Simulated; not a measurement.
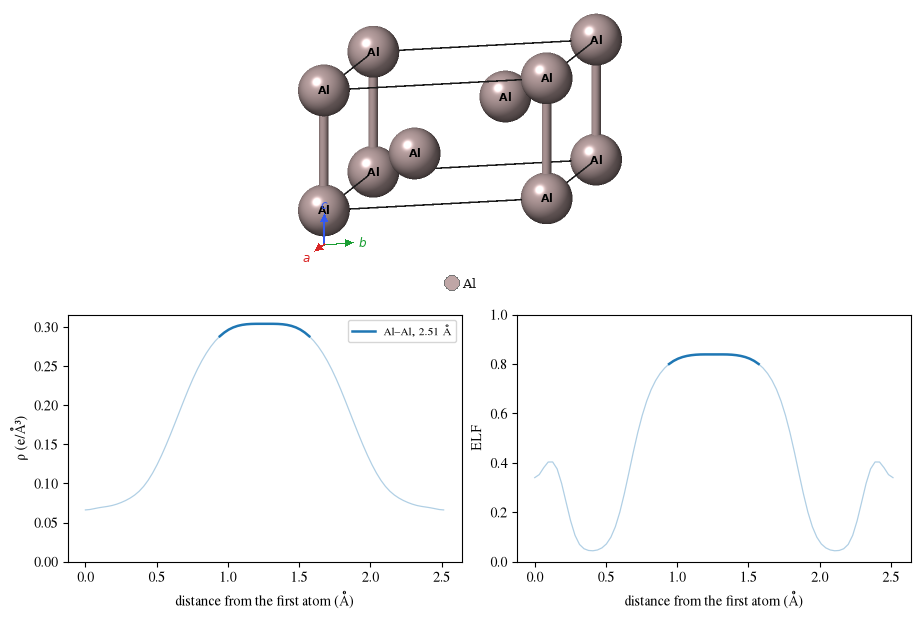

Figure 1: Al. Valence pseudo-density and electron localisation function along straight lines between neighbouring atoms. Thin, pale parts lie inside the atomic spheres. The structure is drawn too.

Space group R-3m; a cell that goes back to a database of computed crystals (as listed there, or changed since), not necessarily the ambient phase; computed pressure about 3 GPa in this cell; computed without spin polarisation.

Computed with DFT PBE, scalar-relativistic, plane waves, PAW.

In a PAW calculation such maps are meaningful between the atoms, not at the nuclei.

```
Al
1.0
     3.41510    0.00000   -3.41510
    -3.41510    3.41510    0.00000
     1.45142    1.45142    1.45142
Al
3
Direct
  0.00000 0.00000 0.00000
  0.66667 0.33333 0.33333
  0.33333 0.66667 0.66667
```

**What can be read from the curves?**

Al–Al (2.51 Å): ρ at the midpoint is about 0.3 e/Å³; the ELF peaks at about 0.85 between the atoms.

Timing: the PBE single point behind this needed 20 s (wall time) on one thread of Intel Xeon Platinum 8259CL (Skylake/Cascade Lake), with a peak memory of 0.59 GiB. The host was shared with other jobs. The program was a development build.
